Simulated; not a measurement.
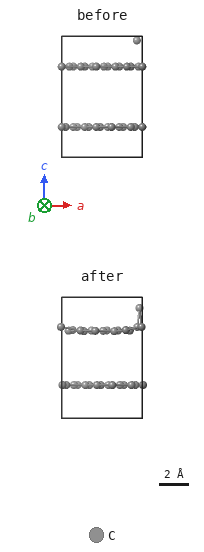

The structure of a defect cell of composition C before (top) and after (bottom) a relaxation, at one scale.

Style: ball-and-stick. Shown: the cell of the calculation, along the b axis.

Case: C interstitial, charge +0, atoms relaxed.

Level of theory: DFT PBE, scalar-relativistic, plane waves, PAW.

Input
```yaml
crystal:
  lattice:
    - [6.1663319712, 2.1360800542, 0.0]
    - [-1.2332663942, -6.4082401623, 0.0]
    - [0.0, 0.0, -8.4654495156]
  atoms:
    - { symbol: C, position: [0.1428571429, 0.7142857143, 0.75] }
    - { symbol: C, position: [0.5714285714, 0.8571428571, 0.75] }
    - { symbol: C, position: [0.2857142857, 0.4285714286, 0.75] }
    - { symbol: C, position: [0.0, 0.0, 0.75] }
    - { symbol: C, position: [0.7142857143, 0.5714285714, 0.75] }
    - { symbol: C, position: [0.4285714286, 0.1428571429, 0.75] }
    - { symbol: C, position: [0.8571428571, 0.2857142857, 0.75] }
    - { symbol: C, position: [0.1428571429, 0.7142857143, 0.25] }
    - { symbol: C, position: [0.5714285714, 0.8571428571, 0.25] }
    - { symbol: C, position: [0.2857142857, 0.4285714286, 0.25] }
    - { symbol: C, position: [0.0, 0.0, 0.25] }
    - { symbol: C, position: [0.7142857143, 0.5714285714, 0.25] }
    - { symbol: C, position: [0.4285714286, 0.1428571429, 0.25] }
    - { symbol: C, position: [0.8571428571, 0.2857142857, 0.25] }
    - { symbol: C, position: [0.0952380952, 0.4761904762, 0.75] }
    - { symbol: C, position: [0.5238095238, 0.619047619, 0.75] }
    - { symbol: C, position: [0.2380952381, 0.1904761905, 0.75] }
    - { symbol: C, position: [0.9523809524, 0.7619047619, 0.75] }
    - { symbol: C, position: [0.6666666667, 0.3333333333, 0.75] }
    - { symbol: C, position: [0.380952381, 0.9047619048, 0.75] }
    - { symbol: C, position: [0.8095238095, 0.0476190476, 0.75] }
    - { symbol: C, position: [0.3333333333, 0.6666666667, 0.25] }
    - { symbol: C, position: [0.7619047619, 0.8095238095, 0.25] }
    - { symbol: C, position: [0.4761904762, 0.380952381, 0.25] }
    - { symbol: C, position: [0.1904761905, 0.9523809524, 0.25] }
    - { symbol: C, position: [0.9047619048, 0.5238095238, 0.25] }
    - { symbol: C, position: [0.619047619, 0.0952380952, 0.25] }
    - { symbol: C, position: [0.0476190476, 0.2380952381, 0.25] }
    - { symbol: C, position: [0.9326075989, 0.8608988607, -0.0332950272] }
basis:
  ecutwfc: 420
  xc_grid: 2
kpoints:
  mp_grid: { grid: [4, 4, 3], shift: [0.0, 0.0, 0.0] }
hamiltonian:
  xc: pbe
scf:
  occupations: { method: gaussian, width: 0.1 }
output:
  forces: true
  stress: false
  eigenvalues: true
  write_density: true
  write_potential: true
  elf: true
  volumetric_format: npy
relax:
  adjacent_minimum: "off"
  f_tol: 0.02
  max_steps: 60
```

Command:
```bash
dft run input.yaml --threads 4 --pin off --max-ram 10240MiB --backend cpu --events-out ev --progress --plain --runs-dir out
```

What changed between the two?

Answer. The largest move is that of C29, 0.61 Å along [2 −2 −3]. The lattice vectors keep their values. Near-neighbour distances that change, for instance: C4–C29 1.996 → 1.526 Å, C18–C29 1.970 → 1.526 Å, C4–C18 1.424 → 1.520 Å, C1–C18 1.424 → 1.457 Å. New near contacts form, among them: C18–C29 (1.97 → 1.53 Å), C4–C29 (2.00 → 1.53 Å). After 14 geometry steps the energy has fallen by 1.349 eV per cell of the calculation. Largest force component: 2.1 eV/Å at the start, 0.016 eV/Å at the end. Cost: 3.9 min on 4 threads of Intel(R) Xeon(R) Platinum 8488C (Sapphire Rapids) (shared host), peak memory 1.3 GiB.

Limits of the set-up: the periodic images lie only 6.5 Å apart, so the values are limited by the cell's size.
